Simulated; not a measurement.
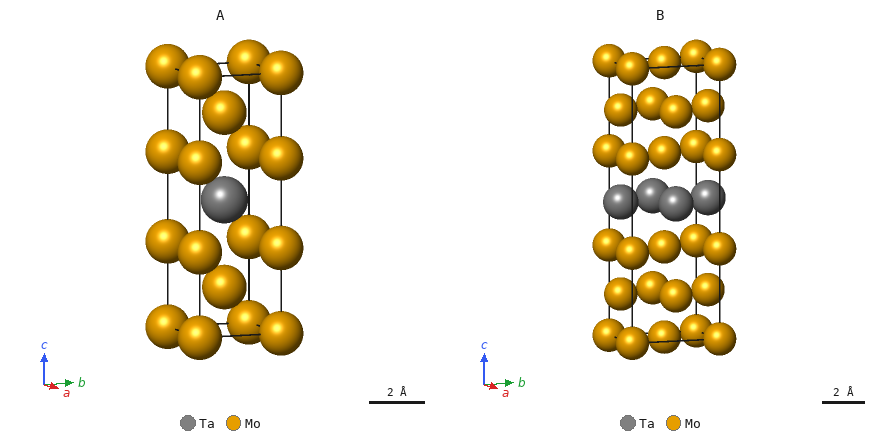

Two structures of TaMo₅, each relaxed to rest (conventional cells in solid outline, small ones repeated, not to one scale). Method: DFT PBE, scalar-relativistic, plane waves, PAW, without spin polarisation.

What structure does each panel show?

Answer. A: 6 atoms a cell on a primitive tetragonal lattice, P4/mmm. B: 12 atoms a cell on a base-centred orthorhombic lattice, Cmmm.

Which of the two does the method prefer?

Answer. A is lower, by 44 meV/atom at this level of theory (energies at zero smearing). Volumes: A 16.1, B 16.2 Å³/atom.

Of two timed runs behind this (PBE cell relaxation), the shorter took 2.5 min of wall time and the longer 3.2 min, on 2 threads of Arm Neoverse V2 or Intel Xeon at 2.5 GHz (Skylake/Cascade Lake). Shared hosts; development build.
